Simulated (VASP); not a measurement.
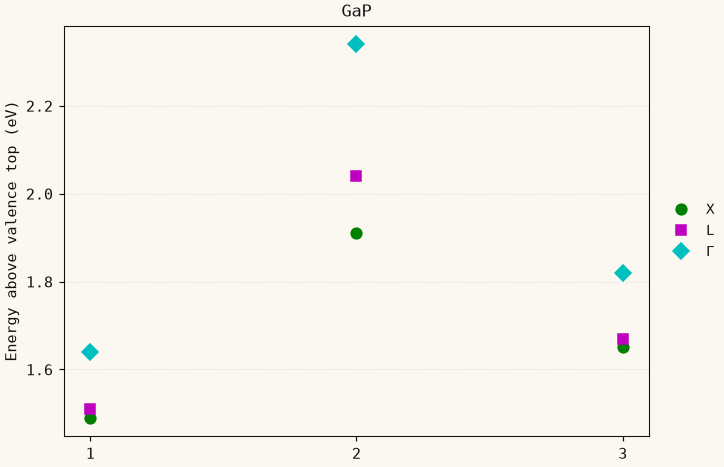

Lowest conduction level at each named k point, counted from the valence-band top at Γ, by several methods on one cell of zincblende GaP, space group F-43m, 2 atoms in the primitive cell; cubic a = 5.451 Å. All runs are without spin-orbit coupling and carry no moments.

Which column is which method? They are LDA, PBE and r2SCAN.

Answer. 1 is LDA; 2 is r2SCAN; 3 is PBE.

```
method  program  X (eV)  L (eV)  Γ (eV)
   LDA     VASP    1.49    1.51    1.64
   PBE     VASP    1.65    1.67    1.82
r2SCAN     VASP    1.91    2.04    2.34
```

Does r2SCAN shift these levels rigidly from PBE?

Answer. The shifts are +0.26 eV at X, +0.37 eV at L and +0.52 eV at Γ: a spread of 0.26 eV on a mean of 0.38 eV, so one shift doesn't describe them.

Settings. LDA: VASP PAW LDA potentials, release 64 (Ga_d, P), 6×6×6 k mesh, 520 eV cutoff, Gaussian smearing of 0.03 eV (VASP). PBE: VASP PAW PBE potentials, release 64 (Ga_d, P), 6×6×6 k mesh, 520 eV cutoff, Gaussian smearing of 0.03 eV (VASP 6.6.1). r2SCAN: VASP PAW PBE potentials, release 64 (Ga_d, P), 8×8×8 k mesh, 600 eV cutoff, Gaussian smearing of 0.03 eV (VASP 6.6.1).

Measured GaP has its conduction bottom near X; the order of its valleys hangs on the functional and the volume. LDA, GGA and most meta-GGA functionals understate gaps. r2SCAN: the relaxation stopped at its first step, so nothing moved. r2SCAN: the PAW data sets were made with another functional.

Wall time of the runs with 2 atoms in the input: LDA single point, 2.6 s on 4 MPI ranks; PBE single point, 3.4 s on 4 MPI ranks; r2SCAN cell relaxation, 34 s on one MPI rank. They ran on Intel Xeon 6975P-C (Granite Rapids). Launch command of the longest: `mpirun -np 1 vasp_std > vasp.out`. The times give a sense of scale, and aren't a controlled comparison. The hosts were shared with other jobs.
